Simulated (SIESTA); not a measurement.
**Energy of HfO₂ along an even scaling of the cell**

System: HfO₂ (12 atoms in the cell).
Method: Kohn-Sham DFT of a periodic cell, PBEsol, PseudoDojo 0.4 standard, converted to PSML, no spin polarisation (SIESTA 5.4.2).

The 7 runs differ only in the geometry, by an even scaling of the cell at fixed fractional positions. The structure derives from a Materials Project entry.

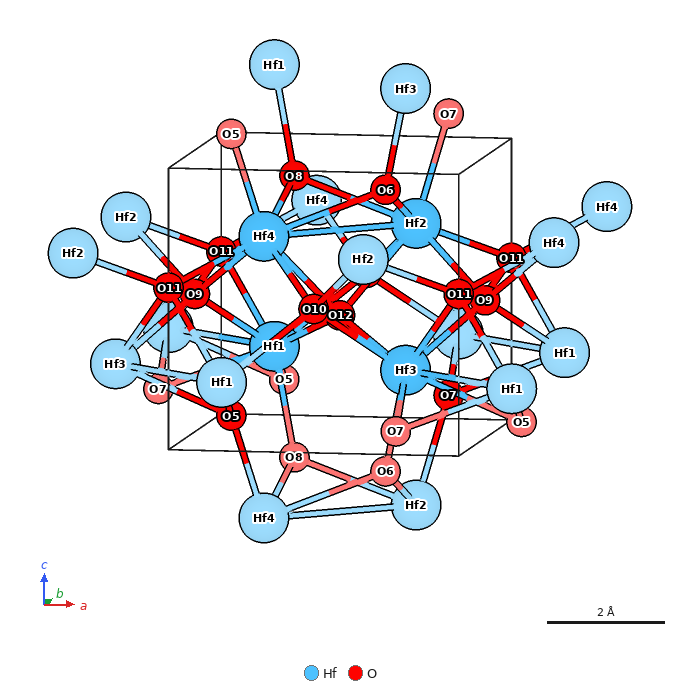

Figure 1. The structure of run 4 (ball-and-stick view of the cell of the calculation, seen slightly off an axis; neighbours outside the cell are drawn fainter; atoms are numbered from 1 in the order of the input). An atom can appear more than once, as a periodic image.

## Input of run 4
```
SystemName                      HfO2
SystemLabel                     HfO2
NumberOfSpecies                 2
NumberOfAtoms                   12
%block ChemicalSpeciesLabel
  1  72 Hf
  2   8 O
%endblock ChemicalSpeciesLabel

LatticeConstant                 1.0 Ang
%block LatticeVectors
     5.0803194000     0.0000000000     0.0000000000
     0.0000000000     5.1648674500     0.0000000000
     0.0000000000     0.0000000000     4.8908836500
%endblock LatticeVectors
AtomicCoordinatesFormat         Fractional
%block AtomicCoordinatesAndAtomicSpecies
     0.2225908200     0.7817995800     0.2720679400  1  Hf
     0.7225908200     0.7182004200     0.7279320600  1  Hf
     0.7774091800     0.2182004200     0.2720679400  1  Hf
     0.2774091800     0.2817995800     0.7279320600  1  Hf
     0.1868153200     0.1636487800     0.1045346200  2  O
     0.6868153200     0.3363512200     0.8954653800  2  O
     0.8131846800     0.8363512200     0.1045346200  2  O
     0.3131846800     0.6636487800     0.8954653800  2  O
     0.0000000000     0.5000000000     0.4890544500  2  O
     0.5000000000     0.0000000000     0.5109455500  2  O
     0.0000000000     0.0000000000     0.5756249900  2  O
     0.5000000000     0.5000000000     0.4243750100  2  O
%endblock AtomicCoordinatesAndAtomicSpecies

%block kgrid.MonkhorstPack
    4   0   0  0.0
    0   4   0  0.0
    0   0   4  0.0
%endblock kgrid.MonkhorstPack
XC.Functional                   GGA
XC.Authors                      PBEsol
PAO.BasisSize                   DZP
PAO.EnergyShift                 0.003 Ry
Mesh.Cutoff                     800 Ry
OccupationFunction              FD
ElectronicTemperature           0.05 eV
MaxSCFIterations                120
SCF.MustConverge                false
SCF.Mixer.Method                Pulay
SCF.Mixer.Weight                0.25
SCF.Mixer.History               8
SCF.DM.Tolerance                5.0e-05
SCF.H.Tolerance                 1.0e-03 eV
WriteForces                     true
Charge.Mulliken                 end
%block PAO.Basis
  Hf 5
  n=5 0 2
    3.241 0.000
  n=6 0 2
    8.114 0.000
  n=5 1 2
    3.929 0.000
  n=6 1 1
    8.114
  n=5 2 2
    7.842 0.000
%endblock PAO.Basis
```

Command:
```bash
siesta HfO2.fdf > HfO2.out 2>&1
```

Lattice vectors (Å) and fractional positions of run 4:
```
   5.080319    0.000000    0.000000
   0.000000    5.164867    0.000000
   0.000000    0.000000    4.890884
Hf  0.222591  0.781800  0.272068
Hf  0.722591  0.718200  0.727932
Hf  0.777409  0.218200  0.272068
Hf  0.277409  0.281800  0.727932
O   0.186815  0.163649  0.104535
O   0.686815  0.336351  0.895465
O   0.813185  0.836351  0.104535
O   0.313185  0.663649  0.895465
O   0.000000  0.500000  0.489054
O   0.500000  0.000000  0.510946
O   0.000000  0.000000  0.575625
O   0.500000  0.500000  0.424375
```

Run 2 differs from it as follows:
```diff
-     5.0803194000     0.0000000000     0.0000000000
-     0.0000000000     5.1648674500     0.0000000000
-     0.0000000000     0.0000000000     4.8908836500
+     5.0116580183     0.0000000000     0.0000000000
+     0.0000000000     5.0950633870     0.0000000000
+     0.0000000000     0.0000000000     4.8247825247
```

## Results, with one run withheld

| run | volume per atom (Å³) | free energy per atom, from the lowest run given (meV) | pressure (GPa) | gap on the mesh (eV) |
| --- | --- | --- | --- | --- |
| 1 | 10.053 | 52.90 | 23.14 | 3.70 |
| 2 | 10.267 | ? | ? | ? |
| 3 | 10.481 | 10.04 | 9.49 | 3.60 |
| 4 | 10.694 | 1.32 | 3.68 | 3.55 |
| 5 | 10.908 | 0.00 | −1.58 | 3.50 |
| 6 | 11.122 | 5.35 | −6.33 | 3.45 |
| 7 | 11.336 | 16.69 | −10.57 | 3.40 |

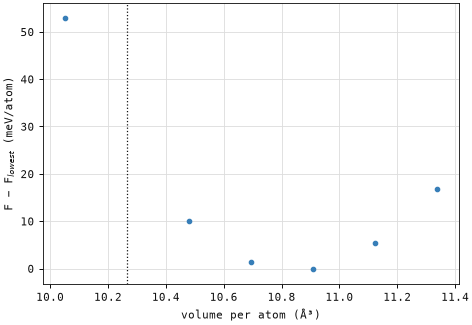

Figure 2. Free energy per atom of the runs given; the dotted line marks run 2.

Fit the runs given and predict run 2.

A cubic polynomial in V^(−2/3) (the Birch–Murnaghan form), fitted to the 6 runs given, misses them by at most 0.02 meV per atom. With x = V^(−2/3) − 0.20528 Å⁻², it reads F = 0.28343 + 1081.9 x + 4.7778e+05 x² + 2.1066e+05 x³ (meV per atom). At run 2 it gives 26.92 meV per atom, and the run itself gives 26.91. The slope of the fit gives a pressure −dF/dV of 15.93 GPa there, and the run prints 15.94 GPa. The fit has its minimum at 10.841 Å³ per atom, where V d²F/dV² gives 261 GPa. Cell shape and fractional positions are held, so this is the stiffness under even scaling; the relaxed bulk modulus wasn't computed. The gap on the mesh goes, without turning, from 3.70 eV in run 1 to 3.40 eV in run 7; run 2 has 3.65 eV. These are gaps of this functional on this mesh, which can miss the band edges; they aren't the measured gap.

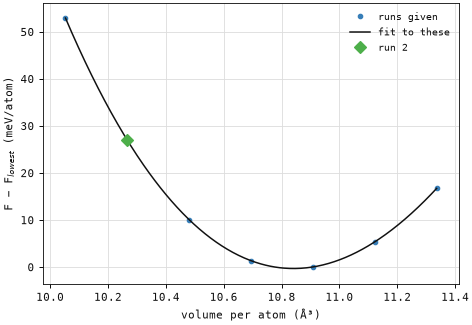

Figure 3. The fit and the withheld run.

## Some lines of the output (run 2)
```
[...]
outcell: Cell volume (Ang**3)        :    123.1994
stepf: Fermi-Dirac step function
siesta: Etot    =     -9719.488188
siesta: FreeEng =     -9719.488188
        iscf     Eharris(eV)        E_KS(eV)     FreeEng(eV)     dDmax    Ef(eV) dHmax(eV)
siesta: E_KS(eV) =            -9746.0440
siesta: E_KS - E_eggbox =     -9746.0440
siesta: Etot    =     -9746.044007
siesta: FreeEng =     -9746.044007
siesta:         Fermi =      -4.585987
siesta: Cell volume =        123.199448 Ang**3
    Orbital volume contribution        =           8.388431 eV
```

Notes: Points of doubt noted for this run: mulliken charges of long orbitals. Spin–orbit coupling is left out, which matters for Hf. With a small basis of atomic orbitals these values can differ much from converged plane-wave results.

Timing: 6 of the runs behind this (PBEsol single point; inputs of 12 atoms) needed 4.5 to 5 min of wall time each (median 4.7 min), on one thread of Arm Neoverse V1. Launch command of the longest: `siesta < HfO2.fdf > HfO2.out 2>&1`. The hosts were shared, so the times are rough.
